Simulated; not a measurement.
ZrO$_{2}$: single-point calculation

System: ZrO$_{2}$ (P2₁/c, 12 atoms in the cell).
Method: DFT PBEsol, scalar-relativistic, plane waves, PAW, no spin polarisation.

The structure derives from a Materials Project entry. Figures and captions count atoms from 1; the log counts them from 0 in places.

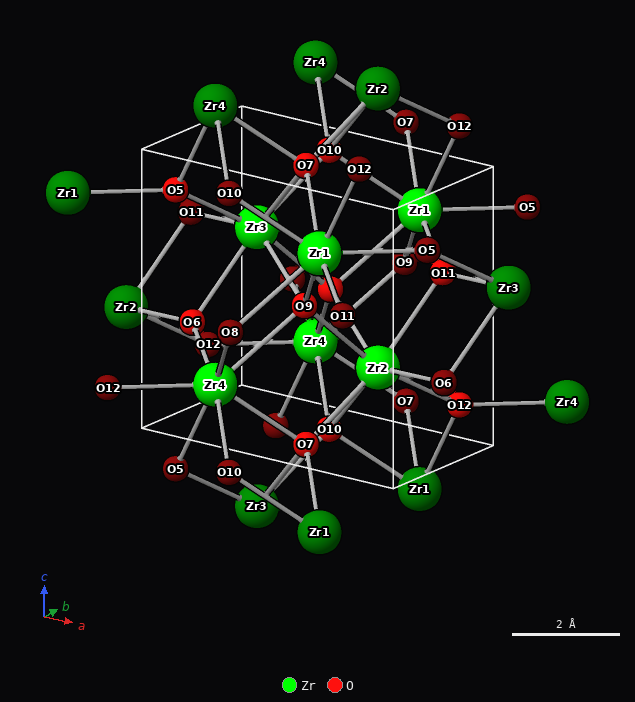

**Figure 1.** The structure (ball-and-stick view of the cell of the calculation, seen slightly off an axis; neighbours outside the cell are drawn fainter; atoms are numbered from 1 in the order of the input). An atom can appear more than once, as a periodic image.

### The input
```yaml
crystal:
  lattice:
    - [5.1539878368, 0.0, 0.0]
    - [0.0, 5.22810872, 0.0]
    - [-0.8738660202, 0.0, 5.2575678148]
  atoms:
    - { symbol: Zr, position: [0.72369083, 0.95785343, 0.79040241] }
    - { symbol: Zr, position: [0.72369083, 0.54214657, 0.29040241] }
    - { symbol: Zr, position: [0.27630917, 0.45785343, 0.70959759] }
    - { symbol: Zr, position: [0.27630917, 0.04214657, 0.20959759] }
    - { symbol: O, position: [0.0692086, 0.16628806, 0.84382813] }
    - { symbol: O, position: [0.0692086, 0.33371194, 0.34382813] }
    - { symbol: O, position: [0.55069697, 0.25742044, 0.02139567] }
    - { symbol: O, position: [0.44930303, 0.75742044, 0.47860433] }
    - { symbol: O, position: [0.55069697, 0.24257956, 0.52139567] }
    - { symbol: O, position: [0.44930303, 0.74257956, 0.97860433] }
    - { symbol: O, position: [0.9307914, 0.66628806, 0.65617187] }
    - { symbol: O, position: [0.9307914, 0.83371194, 0.15617187] }
basis:
  ecutwfc: 420
kpoints:
  mp_grid: { grid: [4, 4, 4] }
hamiltonian:
  xc: pbesol
scf:
  occupations: { method: gaussian, width: 0.1 }
output:
  forces: true
  stress: true
  eigenvalues: true
```

Launch command:
```bash
dft run input.yaml --threads 8 --pin off --max-ram 16384MiB --backend cpu --events-out ev --progress --plain --runs-dir out
```

### The program's output
```
Engine: dft, aarch64-unknown-linux-gnu
Pseudopotentials: kind: paw
Pseudopotential: Zr, paw, valence charge 12, recommended cutoff 420 eV (normal), Zr.paw
Pseudopotential: O, paw, valence charge 6, recommended cutoff 420 eV (normal), O.paw
Functional definition: PBEsol
  exchange = pbesol_x
  correlation = pbesol_c
Crystal: 12 atoms, lattice volume = 141.668 Å³
Basis set: ecut = 420 eV, 2769 PW (Γ), exchange–correlation on 72×72×72 points (8 copies of the dense FFT grid, shifted against one another)
Bands: 60, of which v1, the nominal top of the filled ones, is band 48 counted from 1 (47 counted from 0)
Symmetry: 4 space group operations
Space group: P21/c (ITA 14), of the structure as read, at distance tolerance 5.2e-5 Å
k-points: 30 of 64
Non-local potential: Zr, projectors of the file, l = 0: 3, l = 1: 2, l = 2: 2, l = 3: 2
Non-local potential: O, projectors of the file, l = 0: 2, l = 1: 2, l = 2: 1
PAW form: soft (Blöchl's): semilocal exchange-correlation on the pseudo side does not see the compensation charge
PAW frozen core: Zr, regenerated for the run's functional, and the local potential with it (the file was generated under x = pbe(κ = 0.804, μ = 0.2195149727645171), c = pbe(β = 0.06672455060314922))
PAW frozen core: O, regenerated for the run's functional, and the local potential with it (the file was generated under x = pbe(κ = 0.804, μ = 0.2195149727645171), c = pbe(β = 0.06672455060314922))
PAW one-centre angular grid: Zr, 590 points (default); XC on 64 Gauss nodes
PAW one-centre angular grid: O, 110 points (default); XC on 64 Gauss nodes
Initial density: superposition of atomic densities (neutral atoms: chi_scale 0, normalization atom), corrected by the library's trained network
Initial wavefunctions: pseudopotential atomic-orbital guess
Functional: x = pbesol(κ = 0.804, μ = 0.12345679012345678), c = pbesol(β = 0.046)
SCF iter   1: F=—  HF=-21023.159680 eV  |F-HF|=—  |Δ(HF+E_count)|=         —  Δρ=1.84e-2  dr2=3.97e-1  ethr=1.77e-3  ⟨swp⟩=5.0  Hψ=6857  notcnv=0
preconditioner: auto → Resta (q_TF=auto, 2.557 Å⁻¹)  ε∞=4.1  [insulator: Δε(μ)=3.387 eV  Ē_g=16.523 eV  σ=0.100 eV  W_gap=1.00  n_scr=34 (ndim 8)  ℏωp=29.3 eV  f_vac=0.028  D(μ)=0.00/eV (n_scr^D=0)  ε∞_Penn≈4.1]
SCF iter   2: F=—  HF=-21023.070480 eV  |F-HF|=—  |Δ(HF+E_count)|=   8.92e-2  Δρ=5.05e-3  dr2=2.34e-2  ethr=4.14e-4  ⟨swp⟩=2.0  Hψ=3098  notcnv=0  defer=184
SCF iter   3: F=—  HF=-21023.065977 eV  |F-HF|=—  |Δ(HF+E_count)|=   4.50e-3  Δρ=1.78e-3  dr2=2.70e-3  ethr=2.43e-5  ⟨swp⟩=2.0  Hψ=2473  notcnv=0  defer=94
automatic band count: iteration 3 solves 57 bands in place of 60: the levels show a gap, and the empty bands left out lie too high to hold charge; the band table lists the bands solved (type scf.n_extra_bands for more)
SCF iter   4: F=—  HF=-21023.066220 eV  |F-HF|=—  |Δ(HF+E_count)|=   2.44e-4  Δρ=3.72e-4  dr2=1.85e-4  ethr=2.81e-6  ⟨swp⟩=2.0  Hψ=2862  notcnv=0  defer=94
SCF iter   5: F=—  HF=-21023.066231 eV  |F-HF|=—  |Δ(HF+E_count)|=   1.13e-5  Δρ=1.97e-4  dr2=5.18e-5  ethr=1.92e-7  ⟨swp⟩=2.0  Hψ=2576  notcnv=0  defer=94
SCF iter   6: F=—  HF=-21023.066208 eV  |F-HF|=—  |Δ(HF+E_count)|=   2.34e-5  Δρ=3.72e-5  dr2=2.29e-6  ethr=5.39e-8  ⟨swp⟩=2.0  Hψ=2450  notcnv=0  defer=94
SCF iter   7: F=—  HF=-21023.066210 eV  |F-HF|=—  |Δ(HF+E_count)|=   1.88e-6  Δρ=9.88e-6  dr2=1.84e-7  ethr=2.39e-9  ⟨swp⟩=2.0  Hψ=2328  notcnv=0  defer=94
SCF iter   8: F=-21023.066210 eV  HF=-21023.066210 eV  |F-HF|=4.02e-9  |Δ(HF+E_count)|=   1.71e-7  Δρ=2.26e-6  dr2=8.19e-9  ethr=1.04e-10  ⟨swp⟩=9.6  Hψ=6431  notcnv=0
SCF 1 converged in 8 iterations: F = -21023.066210 eV  dr2 = 8.19e-9
  greatest PAW one-centre occupation: 0.996 electrons in one spin orbital (limit 2), on the Zr atom at site 3 (counted from 0), in its partial waves of l = 0
SCF converged after 8 iterations
Free energy (F): -21023.066210 eV
Harris-Foulkes:  -21023.066210 eV  (|F-HF|=4.02e-9)
Internal energy: -21023.066210 eV  (E = F + TS)
E sigma→0 (E₀):  -21023.066210 eV
Fermi energy:    12.055395 eV
--- Per-component energies (eV) ---
  E_band       = -382.199921
  E_kinetic    = 2740.748086
  E_local      = -5094.284264  (includes V_loc(G=0)·N_el)
  E_nonlocal   = 694.656699
  E_hartree    = 1700.298466
  E_xc         = -1232.397726
  E_vxc        = -1519.399309  (∫ρ·V_xc dr)
  E_paw        = -12813.801700  (= ΣΔE_a)
  E_vpaw       = -604.539223  (= ΣTr[D̂ρ^β])
  E_aug_tail   = 0.019827  (compensation charges beyond the density's cutoff)
  E_ewald      = -7019.250783
  E_core_change = 0.945185  (= ΣΔE_core)
  E_smearing   = -0.000000  (= −TS)
  E_closure    = -0.000000  (closes the sum)
  Σ components = -21023.066210   (vs F -21023.066210, Δ=0.00e0)
--- Forces (eV/Å), atoms counted from 1 ---
  atom   1  Zr    -0.03803724    -0.06755304     0.01570353
  atom   2  Zr    -0.03803724     0.06755304     0.01570353
  atom   3  Zr     0.03803724    -0.06755304    -0.01570353
  atom   4  Zr     0.03803724     0.06755304    -0.01570353
  atom   5  O     -0.00788234    -0.00784274     0.02948635
  atom   6  O     -0.00788234     0.00784274     0.02948635
  atom   7  O     -0.04321864     0.00084142     0.00836286
  atom   8  O      0.04321864     0.00084142    -0.00836286
  atom   9  O     -0.04321864    -0.00084142     0.00836286
  atom  10  O      0.04321864    -0.00084142    -0.00836286
  atom  11  O      0.00788234    -0.00784274    -0.02948635
  atom  12  O      0.00788234     0.00784274    -0.02948635
  max |Σ_I F_I| component: 1.73e-17 eV/Å
--- Stress (GPa, compression-positive) ---
       -3.196192       0.000000      -0.363572
        0.000000      -3.207004       0.000000
       -0.363572       0.000000      -3.338056
  P = ⅓ Tr σ = -3.2471 GPa (-32.471 kbar)
--- Band table (eV; the first three rows and the last of 30) ---
  k-point 0: bands = ["-37.1359", "-37.0738", "-37.0663", "-37.0650", "-15.8206", "-15.7580", "-15.7538", "-15.4172", "-15.3275", "-15.2772", "-15.2136", "-15.1805", "-15.1430", "-15.1143", "-15.0698", "-14.9903", "-7.2356", "-6.2384", "-6.0543", "-5.9784", "-5.4519", "-5.3609", "-5.1484", "-5.0347", "5.2219", "5.2325", "5.7296", "5.8525", "5.8653", "6.2176", "7.0306", "7.1919", "7.4542", "7.6363", "7.7358", "7.7808", "8.3916", "8.4566", "8.4807", "8.5020", "8.6728", "9.1215", "9.1661", "9.4414", "9.6542", "9.7649", "10.0799", "10.2669", "14.2234", "14.5864", "14.8847", "15.1537", "15.2081", "15.6285", "15.7781", "16.0522", "16.0907"]
  k-point 1: bands = ["-37.1265", "-37.0816", "-37.0665", "-37.0665", "-15.7652", "-15.7044", "-15.6643", "-15.4766", "-15.4178", "-15.2295", "-15.2237", "-15.2021", "-15.1498", "-15.1093", "-15.0827", "-15.0805", "-6.9921", "-6.1700", "-6.0408", "-5.9690", "-5.5193", "-5.4403", "-5.2749", "-5.1023", "5.3780", "5.5160", "5.8453", "5.9950", "6.2393", "6.4404", "6.8445", "7.1108", "7.1421", "7.5835", "7.7266", "7.8718", "8.0187", "8.2549", "8.3527", "8.5660", "8.7736", "8.8809", "9.0739", "9.3335", "9.6253", "9.7072", "9.9132", "10.0376", "14.3020", "14.6124", "14.6407", "15.0304", "15.5549", "15.6299", "16.0216", "16.0391", "16.2718"]
  k-point 2: bands = ["-37.1038", "-37.1038", "-37.0668", "-37.0668", "-15.6208", "-15.6208", "-15.5839", "-15.5839", "-15.4174", "-15.4174", "-15.1799", "-15.1799", "-15.1677", "-15.1677", "-15.1029", "-15.1029", "-6.4228", "-6.4228", "-6.0400", "-6.0400", "-5.4818", "-5.4818", "-5.3130", "-5.3130", "5.7416", "5.7416", "6.1854", "6.1854", "6.5353", "6.5353", "6.8481", "6.8481", "7.2287", "7.2287", "7.5402", "7.5402", "7.9246", "7.9246", "8.4248", "8.4248", "8.7568", "8.7568", "9.2567", "9.2567", "9.5270", "9.5270", "9.8116", "9.8116", "14.4669", "14.4669", "14.7448", "14.7448", "15.6892", "15.6892", "16.1691", "16.1691", "16.3171"]
  k-point 29: bands = ["-37.0937", "-37.0937", "-37.0767", "-37.0767", "-15.7843", "-15.7843", "-15.7268", "-15.7268", "-15.2130", "-15.2130", "-15.1436", "-15.1436", "-15.1273", "-15.1273", "-15.0538", "-15.0538", "-6.5324", "-6.5324", "-6.2732", "-6.2732", "-5.2750", "-5.2750", "-5.1603", "-5.1603", "5.9761", "5.9761", "6.2649", "6.2649", "6.4636", "6.4636", "6.8474", "6.8474", "7.5445", "7.5445", "7.6371", "7.6371", "8.0468", "8.0468", "8.1655", "8.1655", "8.7881", "8.7881", "9.0632", "9.0632", "9.2535", "9.2535", "9.5888", "9.5888", "14.3125", "14.3125", "14.8465", "14.8465", "15.2305", "15.2305", "15.5775", "15.5775", "16.4217"]
```

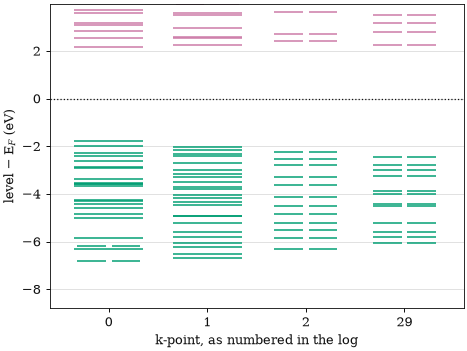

**Figure 2.** Kohn–Sham levels near the Fermi level (dotted) at the few k-points that the log prints; levels within 0.02 eV of each other stand side by side. Among these points the highest filled and lowest empty levels are 3.96 eV apart; the gap on the full mesh, 3.58 eV, has an edge at a point that isn't printed.

### Results in brief

```csv
quantity,value
outcome,converged
space group (tolerance 0.01 Å),P2₁/c (14)
electrons treated,96
free energy,−21023.0662 eV
Fermi energy,12.055 eV
gap on the k-point mesh,3.58 eV
pressure,−3.25 GPa
largest force (length of the vector),0.079 eV/Å
hardware,"8 threads of Arm Neoverse N1, 24 GiB of memory available, shared host"
wall time,3.9 s (CPU time 28 s)
peak memory,0.79 GiB
```
